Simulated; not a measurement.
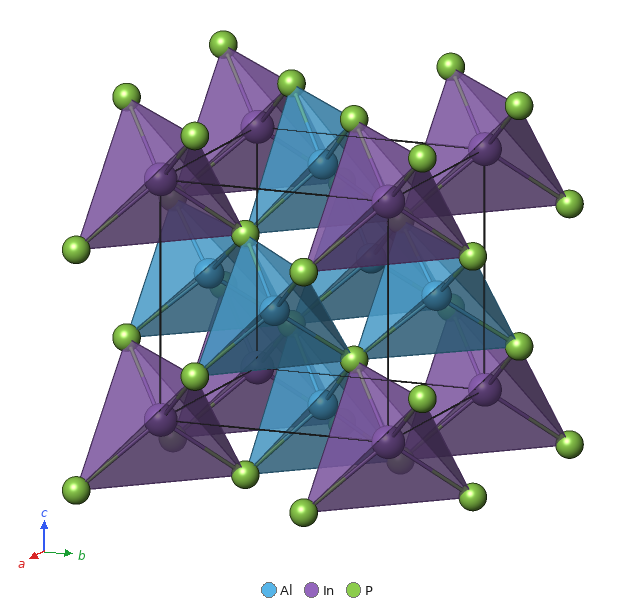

Structure drawing (polyhedral), viewed slightly off an axis. Thin lines show the conventional unit cell, with boundary atoms drawn in all their periodic places. Some atoms of the next cells are drawn as well.

The lattice constants are a = 5.57 Å, b = 5.57 Å, c = 5.57 Å, α = 90.00°, β = 90.00°, γ = 90.00°.

Connected in the drawing: Al–P up to 2.96 Å, In–P up to 3.17 Å (cut-off distances).

The composition is Al$_{3}$InP$_{4}$.

Question: Determine the space group.

Answer: P-43m (No. 215), with Al on 3c, In on 1a and P on 4e.

Question: What is the coordination of Al?

Answer: Each Al has four P in a tetrahedral arrangement at about 2.4 Å.

Question: To which atoms is each P bonded?

Answer: Each P has three Al and one In in a tetrahedral arrangement (about 2.4 Å to Al, 2.5 Å to In).

Question: How far does the bonding extend?

Answer: The bonds build a three-dimensional framework.

Question: What shapes are drawn, and how do they link up?

Answer: The polyhedra are AlP4 tetrahedra and InP4 tetrahedra; they share corners.

It derives from a structure listed in the Materials Project, with elements exchanged, so it need not be a known form of the compound. Relaxation method: unnamed code, DFT PBEsol, scalar-relativistic, plane waves, PAW.

The PBEsol cell relaxation behind this (8 atoms in its input) took 7.3 s (wall time) on 2 threads of Intel Xeon Platinum 8488C (Sapphire Rapids), with a peak memory of 0.51 GiB. Command: `dft run input.yaml --threads 2 --pin off --max-ram 5120MiB --backend cpu --events-out ev --progress --plain --runs-dir out`. The host was shared, so the time is rough. The program was a development build.
